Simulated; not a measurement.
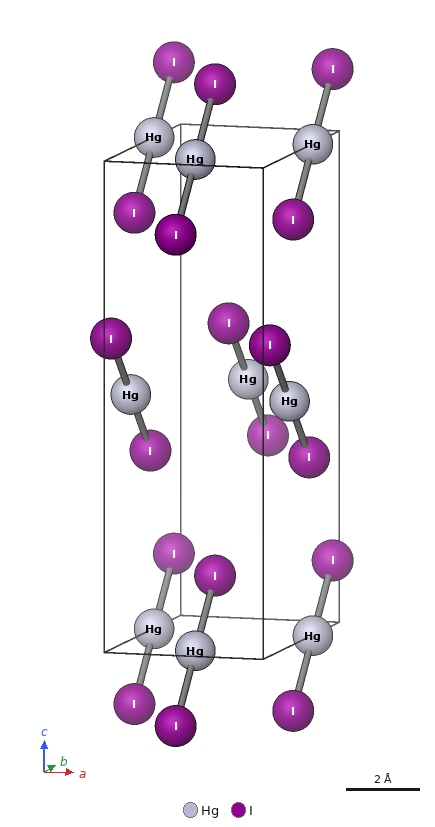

Ball-and-stick representation of a periodic structure, projected slightly off an axis. Atoms at the boundary of the conventional unit cell (the box) are drawn once for each face, edge or corner they touch. Finite groups of bonded atoms are drawn whole.

HgI$_{2}$, space group Cmc2_1 (No. 36), a = 4.59 Å, b = 7.44 Å, c = 13.77 Å, α = 90.00°, β = 90.00°, γ = 90.00°.

Setup: DFT, r2SCAN, plane waves, PAW; a basis cut at 500 eV, k-points about 0.27 Å⁻¹ apart, no spin polarisation.

**Is it conducting or gapped at this level?**

A semiconductor at this level, with a gap of 2.10 eV, indirect; the smallest direct gap is 2.33 eV.

**State the hydrostatic pressure.**

The computed pressure is 0.8 GPa (compressed: it would expand).

The structure was taken from a structure listed in the Materials Project. Earlier steps of the study may have refined or changed the cell and positions. It was the input of a calculation with the program.

Timing: the r2SCAN single point behind this (6 atoms in its input) took 26 s (wall time) on 2 threads of AMD EPYC 7R13 (Zen 3), with a peak memory of 1.1 GiB. The host was shared with other jobs. The program was a development build.
